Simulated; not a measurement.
# A point defect in InSe: what the electrons do

Supercell: a = 12.35 Å, b = 12.35 Å, c = 13.75 Å, α = 111.63°, β = 115.28°, γ = 96.56°.

Level of theory: DFT PBE, scalar-relativistic, plane waves, PAW.

Core electrons are frozen (PAW), so the maps are meaningful between the atoms, not at the nuclei.

Part 1: The defect

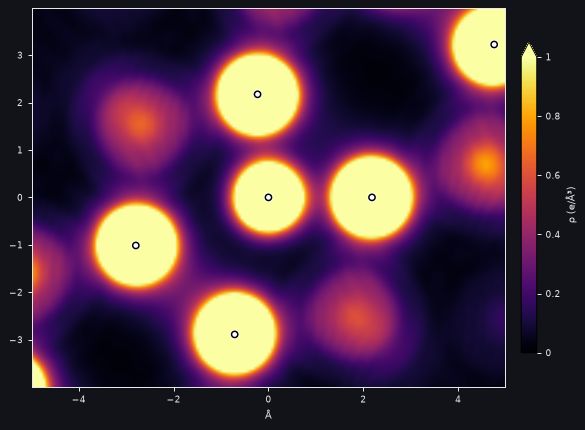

A point defect in InSe, in a 64-site supercell (relaxed): valence pseudo-density, on a plane through the defect site (centre) and two of its neighbours; periodic copies of the defect may show near the edges. Circles mark nuclei.

Host space group C2/m; k mesh 1×1×1 (Γ alone, too coarse to place levels well against the band edges), Gaussian smearing of 0.05 eV; spin-polarised. The whole host distorts in the relaxation (its database cell isn't a minimum at this level), so more than the defect changes. The defect started at one place with small seeded moments; other sites and spin states weren't tried.

**Which defect is it: interstitial Li, a selenium vacancy or interstitial F?**

Interstitial F: the cell holds an extra atom off the host sites. Counted by group (filled d shells left out), the cell holds 7 valence electrons more than the perfect one.

Part 2: Spin

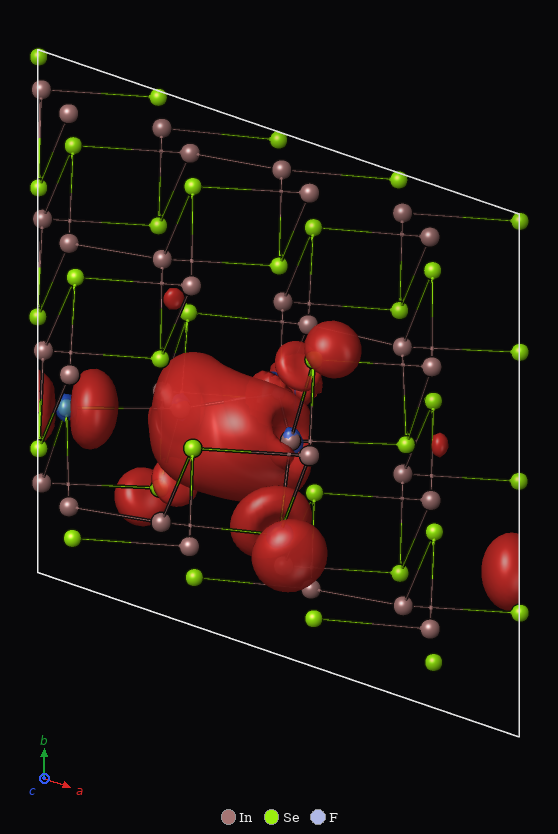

Interstitial F in InSe (64-site supercell, relaxed). Spin density (up less down): red surfaces at +0.008 and blue ones at −0.008 e/Å³, in the supercell (defect at the centre) seen along the c axis.

**What does the spin density show?**

The supercell carries 1.0 μB.
The unpaired spin is localised: about 70 % of it stands above the even share that like atoms far from the site hold, and about 50 % lies on the nine atoms within 3.3 Å of the site, out of 65. The largest shares are on two In atoms 2.2 Å from the site (35 % together), the F atom at the site (10 %) and two Se atoms 4.7 Å from the site (20 % together).
Shares are sums over atomic cells sized by the Bader volumes.

Part 3: States near the Fermi level

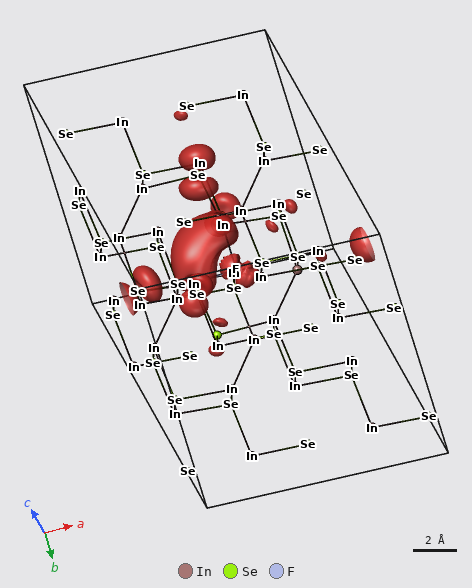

Interstitial F in InSe (64-site supercell, relaxed). Density of the Kohn–Sham states between −0.19 and −0.13 eV from the Fermi level (set midway between the highest filled and lowest empty level), scaled to one electron: red surface at 0.006 1/Å³, in the supercell (defect at the centre) seen at an oblique angle.

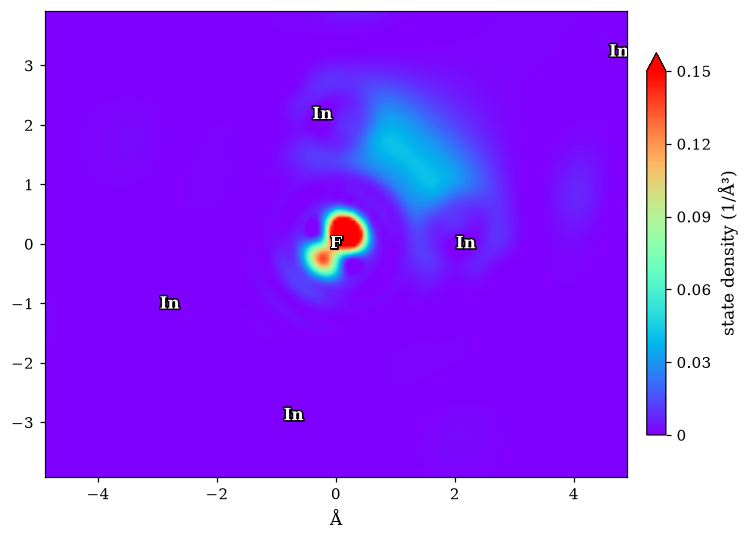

Also shown: a map on a plane through the defect site (centre) and two of its neighbours; periodic copies of the defect may show near the edges.

**Describe this state.**

The state is partly localised: about 55 % of it stands above the even share that like atoms far from the site hold, and about 40 % lies on the nine atoms within 3.3 Å of the site, out of 65. The largest shares are on two In atoms 2.2 Å from the site (25 % together), two Se atoms 4.7 Å from the site (15 % together) and the F atom at the site (under 10 %).
- Shares are sums over atomic cells sized by the Bader volumes.
- Projected on a minimal set of atomic orbitals, a measure other than the cells, its character is Se 4p (45 %), In 5p (30 %) and In 5s (20 %).
- The window holds 1 spin-orbital, filled, all of one spin.
- The perfect supercell's gap on this k mesh is 1.4 eV (semilocal functionals narrow gaps, and a coarse mesh can miss the band edges).

Part 4: Another window

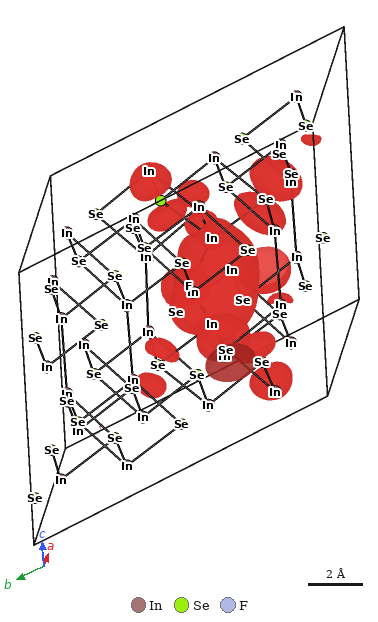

Interstitial F in InSe (64-site supercell, relaxed). Density of the Kohn–Sham states between +0.13 and +0.19 eV from the Fermi level (set midway between the highest filled and lowest empty level), scaled to one electron: red surface at 0.004 1/Å³, in the supercell (defect at the centre) seen at an oblique angle.

**Is this a localised defect state, and where does it sit?**

The state is partly localised: about 60 % of it stands above the even share that like atoms far from the site hold, and about 45 % lies on the nine atoms within 3.3 Å of the site, out of 65. The largest shares are on two In atoms 2.2 Å from the site (30 % together), the F atom at the site (10 %) and two Se atoms 4.7 Å from the site (15 % together).
Shares are sums over atomic cells sized by the Bader volumes.
Projected on a minimal set of atomic orbitals, a measure other than the cells, its character is Se 4p (40 %), In 5p (25 %) and In 5s (25 %).
The window holds 1 spin-orbital, empty, all of one spin.
The perfect supercell's gap on this k mesh is 1.4 eV (semilocal functionals narrow gaps, and a coarse mesh can miss the band edges).

Part 5: Changing the charge

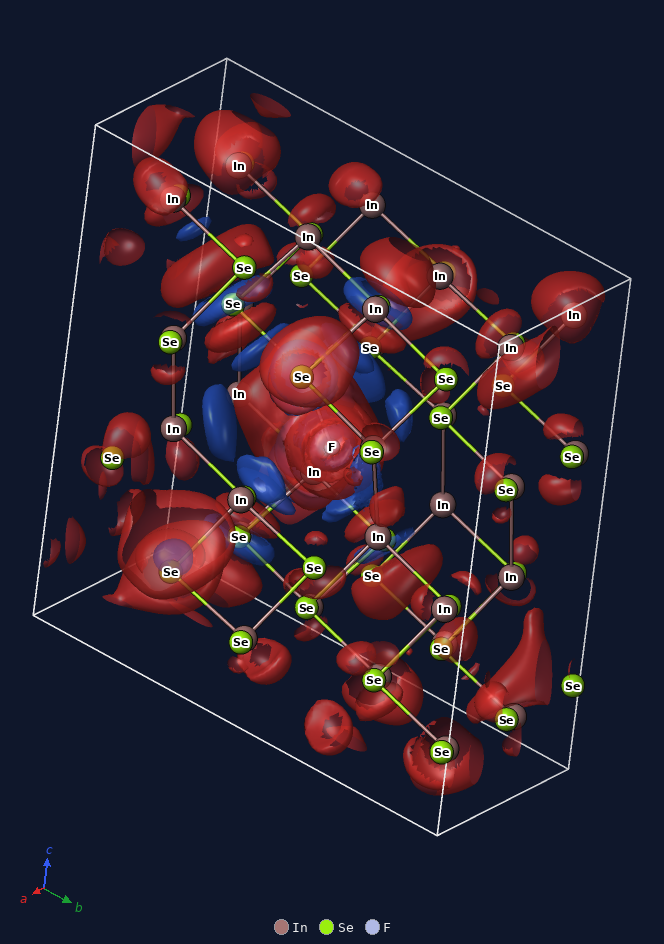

Interstitial F in InSe (64-site supercell, charge −1 at the neutral defect's positions). Change of density from the neutral defect, for each electron added, positive where density is gained: red surfaces at +0.0015 and blue ones at −0.0015 1/Å³, in the supercell (defect at the centre) seen slightly off an axis (the regions close to the nuclei are left out). Cores are masked to 0.9 Å (In), 0.8 Å (Se) and 0.6 Å (F).

Host space group C2/m; k mesh 1×1×1 (Γ alone, too coarse to place levels well against the band edges), Gaussian smearing of 0.05 eV; spin-polarised; the charge is compensated by a uniform background, with no correction for the cell's size. The whole host distorts in the relaxation (its database cell isn't a minimum at this level), so more than the defect changes. The F atom has relaxed 1.9 Å away from where it was put; distances are from its end position. The defect started at one place with small seeded moments; other sites and spin states weren't tried.

**Where does the charge come from or go?**

The map is the change of the whole density, so it holds the host's screening as well as the carrier: about 10 % of it stands above the even share that like atoms far from the site hold, and about 20 % lies on the nine atoms within 3.3 Å of the site, out of 65. The largest shares are on two In atoms 2.2 Å from the site (10 % together). Shares are sums over atomic cells sized by the Bader volumes. The moment goes from 1.0 to 0.0 μB. The moment changes by about one μB, so the electron added is of one spin; this alone doesn't say whether it belongs to the defect or to a host band.

Run times: 3.7 min (neutral defect), 23 s (perfect supercell), 110 s (state densities) and 3.5 min (charged defect), on 8 threads of Arm Neoverse N1, with other jobs on the host.
